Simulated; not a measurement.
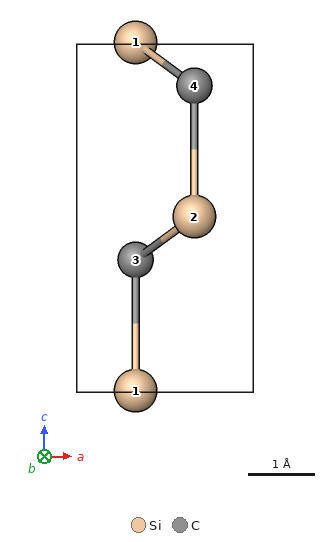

The starting structure (ball-and-stick view of the cell of the calculation, along the b axis; atoms are numbered from 1 in the order of the input). Near neighbours in the crystal (not all of them lie inside the picture): Si has 4 C at 1.93 to 2.01 Å; C has 4 Si at 1.93 to 2.01 Å.

**Geometry relaxation of SiC**

- system: SiC (P6₃mc, 4 atoms in the cell)
- method: DFT PBE, scalar-relativistic, plane waves, PAW, PAW set soft_1, no spin polarisation

The structure derives from an entry of the Crystallography Open Database. Figures and captions count atoms from 1; the log counts them from 0 in places.

The input
```yaml
crystal:
  lattice:
    - [3.130266641, 0.0, 0.0]
    - [-1.5651333205, 2.7108904318, 0.0]
    - [0.0, 0.0, 5.3468084496]
  atoms:
    - { symbol: Si, position: [0.3333333333, 0.6666666667, 0.0045639005] }
    - { symbol: Si, position: [0.6666666667, 0.3333333333, 0.5045639005] }
    - { symbol: C, position: [0.3333333333, 0.6666666667, 0.3804360995] }
    - { symbol: C, position: [0.6666666667, 0.3333333333, 0.8804360995] }
basis:
  ecutwfc: 520.0
kpoints:
  mp_grid: { grid: [12, 12, 6] }
hamiltonian:
  xc: pbe
  pseudopotentials: { kind: paw, paw: { folder: soft_1 } }
scf:
  occupations: { method: gaussian, width: 0.05 }
output:
  forces: true
  stress: true
  eigenvalues: true
  write_density: true
  write_potential: true
  elf: true
  volumetric_format: npy
relax:
  adjacent_minimum: "off"
  f_tol: 0.01
  max_steps: 30
```

Launched with:
```bash
dft run input.yaml --threads 1 --pin off --max-ram 2048MiB --backend cpu --events-out ev --progress --plain --runs-dir out
```

What the program printed
```
Warning: output.stress: scf.convergence.dr2_threshold = 1e-7 eV (the SCF's general default) is looser than the 4e-10 eV advised for a printed stress (1e-10 eV for each atom of the cell: 4). What an SCF threshold leaves in a stress goes as its square root, and in the free energy as the threshold itself, and one threshold admits the most on a small cell: of the crystals measured, under no hybrid functional and no lock of the moments, on runs that ended without the residual-converged pass, on stresses that held no estimate of that error, the worst erred by over 100 MPa in a component at 1e-7 eV an atom and by under 5 at 1e-10. Every solve of this run answers to scf.convergence.dr2_threshold, and the tensor of one is reported: a single SCF on the reported geometry and on this run's grids (its basis.xc_grid and basis.ecutrho_ratio typed), with scf.convergence.dr2_threshold at 4e-10 eV or tighter, prints it and tightens no other solve. Else set scf.convergence.dr2_threshold to 4e-10 eV or tighter. The threshold is an SCF's pass mark: one that does not reach it within its budget of iterations ends unconverged, or closes short of it on a stop that the run arms, and scf.convergence.dr2_threshold's page says what that costs each kind of run
Engine: dft, aarch64-unknown-linux-gnu
Pseudopotentials: kind: paw
Pseudopotential: Si, paw, valence charge 4, recommended cutoff 420 eV (normal), [file]
Pseudopotential: C, paw, valence charge 4, recommended cutoff 420 eV (normal), [file]
Functional definition: PBE
  parameter kappa = 0.804
  parameter beta = 0.06672455060314922
  exchange = pbe_x(kappa = kappa, mu = beta*pi^2/3)
  correlation = pbe_c(beta = beta)
Crystal: 4 atoms, lattice volume = 45.372 Å³
Basis set: ecut = 520 eV, 1213 PW (Γ), exchange–correlation on 48×48×80 points (8 copies of the dense FFT grid, shifted against one another)
Bands: 12, of which v1, the nominal top of the filled ones, is band 8 counted from 1 (7 counted from 0)
Symmetry: 12 space group operations
Space group: P63mc (ITA 186), of the structure as read, at distance tolerance 3.6e-5 Å
k-points: 76 of 864 (time reversal used)
Non-local potential: Si, projectors of the file, l = 0: 2, l = 1: 2, l = 2: 1
Non-local potential: C, projectors of the file, l = 0: 2, l = 1: 2, l = 2: 1
PAW form: soft (Blöchl's): semilocal exchange-correlation on the pseudo side does not see the compensation charge
PAW one-centre angular grid: Si, 110 points (default); XC on 64 Gauss nodes
PAW one-centre angular grid: C, 110 points (default); XC on 64 Gauss nodes
Initial density: superposition of atomic densities (chi_scale 0.1, normalization cell, long waves kept (reshape's long-wave potential 0.00 eV rms))
Initial wavefunctions: pseudopotential atomic-orbital guess
Functional: x = pbe(κ = 0.804, μ = 0.2195149727645171), c = pbe(β = 0.06672455060314922)
SCF iter   1: F=—  HF=-1776.649022 eV  |F-HF|=—  |Δ(HF+E_count)|=         —  Δρ=1.22e-1  dr2=8.67e0  ethr=3.10e-3  ⟨swp⟩=6.1  Hψ=6480  notcnv=0
preconditioner: auto → none  [insulator: Δε(μ)=4.176 eV  Ē_g=11.942 eV  σ=0.050 eV  W_gap=1.00  n_scr=2 (ndim 8)  ℏωp=22.1 eV  f_vac=0.000  D(μ)=0.00/eV (n_scr^D=0)  ε∞_Penn≈4.4]
SCF iter   2: F=—  HF=-1774.301521 eV  |F-HF|=—  |Δ(HF+E_count)|=    2.35e0  Δρ=5.01e-2  dr2=7.93e-1  ethr=3.10e-3  ⟨swp⟩=4.1  Hψ=3059  notcnv=0
SCF iter   3: F=—  HF=-1774.101228 eV  |F-HF|=—  |Δ(HF+E_count)|=   2.00e-1  Δρ=1.93e-2  dr2=9.12e-2  ethr=3.10e-3  ⟨swp⟩=2.3  Hψ=2040  notcnv=0
SCF iter   4: F=—  HF=-1774.097445 eV  |F-HF|=—  |Δ(HF+E_count)|=   3.78e-3  Δρ=1.26e-3  dr2=6.52e-4  ethr=5.70e-4  ⟨swp⟩=2.0  Hψ=1256  notcnv=0
SCF iter   5: F=—  HF=-1774.097704 eV  |F-HF|=—  |Δ(HF+E_count)|=   2.59e-4  Δρ=2.91e-4  dr2=1.41e-5  ethr=4.07e-6  ⟨swp⟩=2.2  Hψ=1484  notcnv=0
SCF iter   6: F=-1774.097714 eV  HF=-1774.097716 eV  |F-HF|=1.37e-6  |Δ(HF+E_count)|=   1.19e-5  Δρ=8.89e-5  dr2=2.27e-6  ethr=1.56e-8  ⟨swp⟩=12.9  Hψ=9641  notcnv=0
SCF 1 converged in 6 iterations: F = -1774.097714 eV  dr2 = 2.27e-6
  greatest PAW one-centre occupation: 0.639 electrons in one spin orbital (limit 2), on the C atom at site 3 (counted from 0), in its partial waves of l = 0
relax step   1: F+E_penalty+E_count = -1774.09771435 eV  Δ(F+E_penalty+E_count) = +0.000e0 eV  max|allowed force component| = 1.080e-1 eV/Å  Δτ_max = 0.0000 Å  (6 SCF iters, dr2 threshold 2.50e-6 eV, accepted)
Initial density: handed on by an earlier stage of this run
Initial wavefunctions: those handed on with the density
iter 1 solved again at ethr=1.72e-7 eV; its pass at ethr=3.10e-3 eV (dr2=2.75e-5 eV) is discarded
SCF iter   1: F=—  HF=-1774.098224 eV  |F-HF|=—  |Δ(HF+E_count)|=         —  Δρ=2.64e-4  dr2=2.94e-5  ethr=1.72e-7  ⟨swp⟩=1.9  Hψ=3895  notcnv=0
preconditioner: auto → none  [insulator: Δε(μ)=2.285 eV  Ē_g=11.231 eV  σ=0.050 eV  W_gap=1.00  n_scr=2 (ndim 8)  ℏωp=22.1 eV  f_vac=0.000  D(μ)=0.00/eV (n_scr^D=0)  ε∞_Penn≈4.9]
SCF iter   2: F=—  HF=-1774.098245 eV  |F-HF|=—  |Δ(HF+E_count)|=   2.15e-5  Δρ=8.94e-5  dr2=2.64e-6  ethr=1.72e-7  ⟨swp⟩=2.6  Hψ=1477  notcnv=0
SCF iter   3: F=-1774.098245 eV  HF=-1774.098245 eV  |F-HF|=1.34e-7  |Δ(HF+E_count)|=   3.12e-7  Δρ=3.22e-5  dr2=3.28e-7  ethr=4.55e-9  ⟨swp⟩=10.7  Hψ=7323  notcnv=0
SCF 2 converged in 3 iterations: F = -1774.098245 eV  dr2 = 3.28e-7
relax step   2: F+E_penalty+E_count = -1774.09824477 eV  Δ(F+E_penalty+E_count) = -5.304e-4 eV  max|allowed force component| = 7.067e-2 eV/Å  Δτ_max = 0.0015 Å  (3 SCF iters, dr2 threshold 7.28e-7 eV, accepted)
SCF iter   1: F=—  HF=-1774.098637 eV  |F-HF|=—  |Δ(HF+E_count)|=         —  Δρ=5.27e-4  dr2=1.21e-4  ethr=6.57e-6  ⟨swp⟩=2.1  Hψ=3007  notcnv=0
preconditioner: auto → none  [insulator: Δε(μ)=2.242 eV  Ē_g=11.230 eV  σ=0.050 eV  W_gap=1.00  n_scr=2 (ndim 8)  ℏωp=22.1 eV  f_vac=0.000  D(μ)=0.00/eV (n_scr^D=0)  ε∞_Penn≈4.9]
SCF iter   2: F=—  HF=-1774.098633 eV  |F-HF|=—  |Δ(HF+E_count)|=   4.32e-6  Δρ=1.78e-4  dr2=9.94e-6  ethr=7.56e-7  ⟨swp⟩=2.0  Hψ=1975  notcnv=0
SCF iter   3: F=—  HF=-1774.098631 eV  |F-HF|=—  |Δ(HF+E_count)|=   1.30e-6  Δρ=4.88e-5  dr2=6.57e-7  ethr=6.21e-8  ⟨swp⟩=2.4  Hψ=1480  notcnv=0
SCF iter   4: F=-1774.098631 eV  HF=-1774.098631 eV  |F-HF|=8.77e-8  |Δ(HF+E_count)|=   5.50e-8  Δρ=1.87e-5  dr2=1.49e-7  ethr=1.95e-9  ⟨swp⟩=10.1  Hψ=7053  notcnv=0
SCF 3 converged in 4 iterations: F = -1774.098631 eV  dr2 = 1.49e-7
relax step   3: F+E_penalty+E_count = -1774.09863126 eV  Δ(F+E_penalty+E_count) = -3.865e-4 eV  max|allowed force component| = 1.865e-3 eV/Å  Δτ_max = 0.0028 Å  (4 SCF iters, dr2 threshold 3.12e-7 eV, accepted)
iter 1 solved again at ethr=8.77e-10 eV; its pass at ethr=3.10e-3 eV (dr2=1.40e-7 eV) is discarded
SCF iter   1: F=—  HF=-1774.098594 eV  |F-HF|=—  |Δ(HF+E_count)|=         —  Δρ=1.85e-5  dr2=1.42e-7  ethr=8.77e-10  ⟨swp⟩=1.0  Hψ=3650  notcnv=0
preconditioner: auto → none  [insulator: Δε(μ)=2.245 eV  Ē_g=11.231 eV  σ=0.050 eV  W_gap=1.00  n_scr=2 (ndim 8)  ℏωp=22.1 eV  f_vac=0.000  D(μ)=0.00/eV (n_scr^D=0)  ε∞_Penn≈4.9]
SCF iter   2: F=-1774.098631 eV  HF=-1774.098631 eV  |F-HF|=1.36e-9  |Δ(HF+E_count)|=   3.69e-5  Δρ=6.54e-6  dr2=1.28e-8  ethr=6.25e-10  ⟨swp⟩=6.8  Hψ=5896  notcnv=0
SCF 4 converged in 2 iterations: F = -1774.098631 eV  dr2 = 1.28e-8
relax step   4: F+E_penalty+E_count = -1774.09863132 eV  Δ(F+E_penalty+E_count) = -5.687e-8 eV  max|allowed force component| = 1.833e-3 eV/Å  Δτ_max = 0.0000 Å  (2 SCF iters, accepted)
```

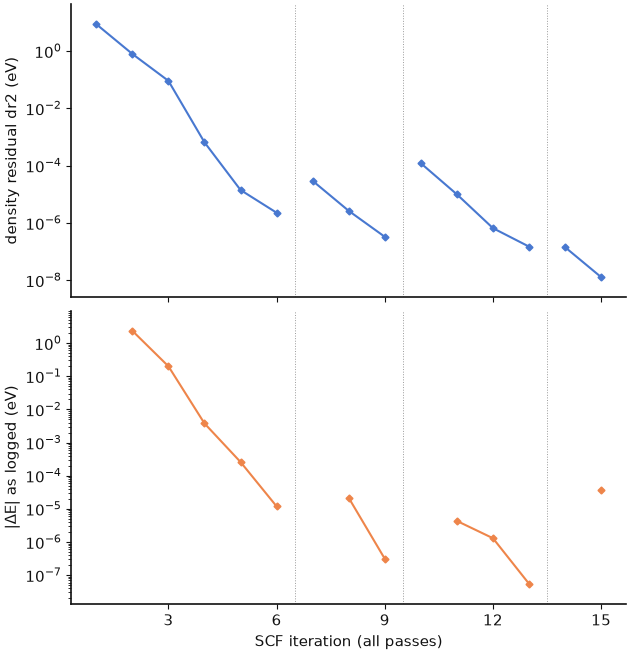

Convergence of the self-consistent field: density residual dr2 and size of the energy change against the SCF iteration. The dotted lines part the SCF passes of the relaxation: geometry steps, rejected trials and re-solves on a re-selected basis. The passes take 6, 3, 4 and 2 iterations.

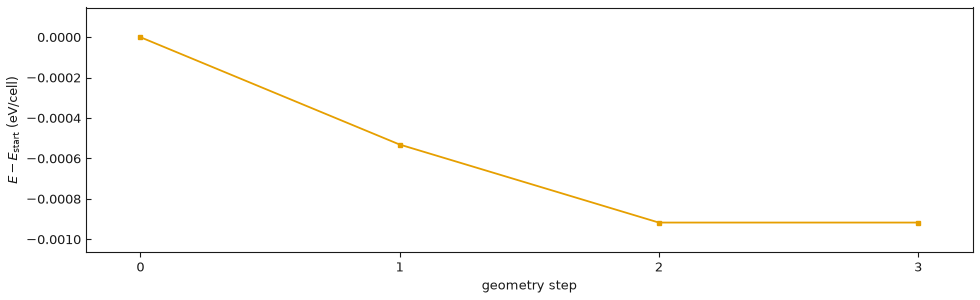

Progress of the relaxation, step by step (the first geometry is step 0 here and step 1 in the log). After 3 geometry steps the energy has fallen by 0.9 meV per cell of the calculation. Largest force component: 0.11 eV/Å at the start, 0.0018 eV/Å at the end. The largest moves, 0.004 Å, are those of Si1, Si2, C3 and C4. By element the largest moves are Si 0.004 Å, C 0.004 Å. The lattice vectors keep their values. Among the contacts that change: Si1–C3 2.010 → 2.001 Å. The space group stays P6_3mc (No. 186). (Atoms are counted from 1 in the order of the input.)

```
SCF converged after 2 iterations
Free energy (F): -1774.098631 eV
Harris-Foulkes:  -1774.098631 eV  (|F-HF|=1.36e-9)
Internal energy: -1774.098631 eV  (E = F + TS)
E sigma→0 (E₀):  -1774.098631 eV
Fermi energy:    9.679493 eV
--- Per-component energies (eV) ---
  E_band       = 43.215122
  E_kinetic    = 257.348681
  E_local      = -204.312426  (includes V_loc(G=0)·N_el)
  E_nonlocal   = 88.745103
  E_hartree    = 66.352821
  E_xc         = -208.172719
  E_vxc        = -213.272473  (∫ρ·V_xc dr)
  E_paw        = -1222.508440  (= ΣΔE_a)
  E_vpaw       = -18.000452  (= ΣTr[D̂ρ^β])
  E_aug_tail   = 0.000026  (compensation charges beyond the density's cutoff)
  E_ewald      = -551.551676
  E_smearing   = -0.000000  (= −TS)
  E_closure    = 0.000000  (closes the sum)
  Σ components = -1774.098631   (vs F -1774.098631, Δ=0.00e0)
--- Forces (eV/Å), atoms counted from 1 ---
  atom   1  Si     0.00000000    -0.00000000    -0.00183809
  atom   2  Si    -0.00000000     0.00000000    -0.00183809
  atom   3  C      0.00000000    -0.00000000     0.00182885
  atom   4  C      0.00000000     0.00000000     0.00182885
  max |Σ_I F_I| component: 1.85e-5 eV/Å
--- Stress (GPa, compression-positive) ---
       -8.237561       0.000000       0.000000
       -0.000000      -8.237561       0.000000
        0.000000       0.000000     -24.769442
  P = ⅓ Tr σ = -13.7482 GPa (-137.482 kbar)
--- Band table (eV; the first three rows and the last of 76) ---
  k-point 0: bands = ["-6.3604", "-3.4154", "0.2439", "7.4637", "7.4637", "8.2016", "8.5569", "8.5569", "13.0753", "13.1372", "14.9450", "14.9450"]
  k-point 1: bands = ["-6.2426", "-3.8197", "0.8535", "7.4009", "7.5272", "7.5272", "8.4719", "8.4719", "13.2444", "13.7729", "15.0087", "15.0087"]
  k-point 2: bands = ["-5.8936", "-4.5947", "2.2340", "5.7498", "7.7066", "7.7066", "8.2497", "8.2497", "13.5585", "14.6307", "15.1991", "15.2263"]
  k-point 75: bands = ["-1.9121", "-1.9121", "1.1004", "1.1004", "3.2710", "3.2710", "6.6522", "6.6522", "12.7900", "12.7900", "14.0281", "14.0281"]
--- Relaxed structure (4 steps of the walk, 4 accepted, 0 SCFs on fresh bases) ---
  F+E_penalty+E_count = -1774.09863132 eV   max|allowed force component| = 1.833e-3 eV/Å
  atoms:
    - { symbol: Si, position: [0.33333333333333337, 0.6666666666666667, 0.005363266717096318] }
    - { symbol: Si, position: [0.6666666666666666, 0.33333333333333337, 0.5053632667170963] }
    - { symbol: C, position: [0.33333333333333337, 0.6666666666666667, 0.3796367332829038] }
    - { symbol: C, position: [0.6666666666666666, 0.33333333333333337, 0.8796367332829037] }
```

Trajectory as extended XYZ (Å, eV, eV/Å), 4 frames, from step=1 to step=4
```
4
Lattice="3.1303 0.0000 0.0000 -1.5651 2.7109 0.0000 0.0000 0.0000 5.3468" Properties=species:S:1:pos:R:3:forces:R:3 step=1 energy=-1774.09771
Si    0.0000    1.8073    0.0244    0.0000   0.0000   0.1084
Si    1.5651    0.9036    2.6978    0.0000   0.0000   0.1084
C     0.0000    1.8073    2.0341    0.0000   0.0000  -0.1075
C     1.5651    0.9036    4.7075    0.0000   0.0000  -0.1075
4
Lattice="3.1303 0.0000 0.0000 -1.5651 2.7109 0.0000 0.0000 0.0000 5.3468" Properties=species:S:1:pos:R:3:forces:R:3 step=2 energy=-1774.09824
Si    0.0000    1.8073    0.0259    0.0000   0.0000   0.0707
Si    1.5651    0.9036    2.6993    0.0000   0.0000   0.0707
C     0.0000    1.8073    2.0326    0.0000   0.0000  -0.0707
C     1.5651    0.9036    4.7060    0.0000   0.0000  -0.0707
4
Lattice="3.1303 0.0000 0.0000 -1.5651 2.7109 0.0000 0.0000 0.0000 5.3468" Properties=species:S:1:pos:R:3:forces:R:3 step=3 energy=-1774.09863
Si    0.0000    1.8073    0.0287    0.0000   0.0000  -0.0019
Si    1.5651    0.9036    2.7021    0.0000   0.0000  -0.0019
C     0.0000    1.8073    2.0298    0.0000   0.0000   0.0018
C     1.5651    0.9036    4.7032    0.0000   0.0000   0.0018
4
Lattice="3.1303 0.0000 0.0000 -1.5651 2.7109 0.0000 0.0000 0.0000 5.3468" Properties=species:S:1:pos:R:3:forces:R:3 step=4 energy=-1774.09863
Si    0.0000    1.8073    0.0287    0.0000   0.0000  -0.0018
Si    1.5651    0.9036    2.7021    0.0000   0.0000  -0.0018
C     0.0000    1.8073    2.0298    0.0000   0.0000   0.0018
C     1.5651    0.9036    4.7032    0.0000   0.0000   0.0018
```

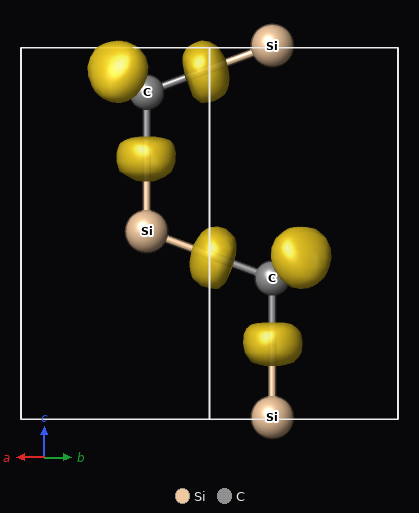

Isosurface of the ELF at 0.85 (yellow), seen along [110]. Core shells and regions of very low density are left out. Sticks mark near contacts. The outline is the cell set on symmetry axes. The plotted fields are those of the smooth pseudo-waves, so they aren't physical inside the PAW spheres.

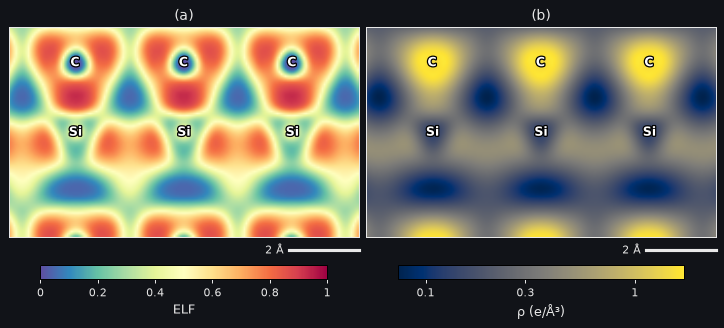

(a) electron localisation function; (b) valence charge density (pseudo) on the (100) plane of the conventional cell. Si–C (2.00 Å): the density is about 0.74 e/Å³ at the midpoint; the ELF peaks at about 0.95 between the atoms (localised, shared-pair bonding). Away from the nuclei the density in this plane falls to 0.07 e/Å³ at its lowest.

Summary

| quantity | value |
| --- | --- |
| outcome | converged |
| space group (tolerance 0.01 Å) | P6₃mc (186) |
| electrons treated | 16 |
| free energy | −1774.0986 eV |
| Fermi energy | 9.679 eV |
| gap on the k-point mesh | 2.25 eV |
| pressure | −13.75 GPa |
| final volume | 45.37 Å³ |
| largest force (length of the vector) at the end | 0.002 eV/Å |
| final cell | a = 3.130 Å, b = 3.130 Å, c = 5.347 Å, α = 90.00°, β = 90.00°, γ = 120.00° |
| hardware | 1 thread of Arm Neoverse N1, 98 GiB of memory available, shared host |
| wall time | 42 s |
| peak memory | 0.36 GiB |

The program warns: the SCF threshold is looser than advised for the printed stress.
